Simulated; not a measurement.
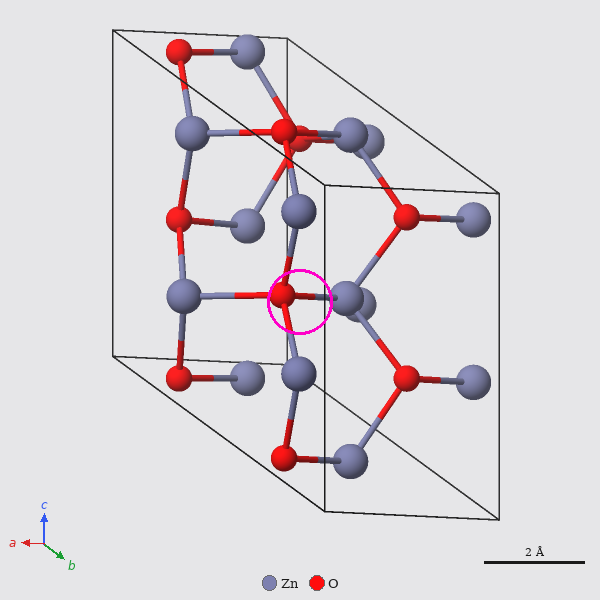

An orthographic ball-and-stick view of the structure, from a general direction. The supercell is drawn as a box. The host is ZnO, in a cell of 16 sites, and the cell is neutral. A ring marks the defect's site.

Which defect is modelled here, and what are its neighbours?

An oxygen vacancy. Around the empty site lie four Zn at about 1.8 to 1.9 Å.

The atoms were relaxed in the host's cell with DFT PBE, scalar-relativistic, plane waves, PAW.

Cost: the PBE relaxation behind this (15 atoms in its input) took 30 s of wall time on 4 threads of virtual AMD Turin (Zen 5), with a peak memory of 0.75 GiB. The machine was shared with other jobs. The program was a development build.
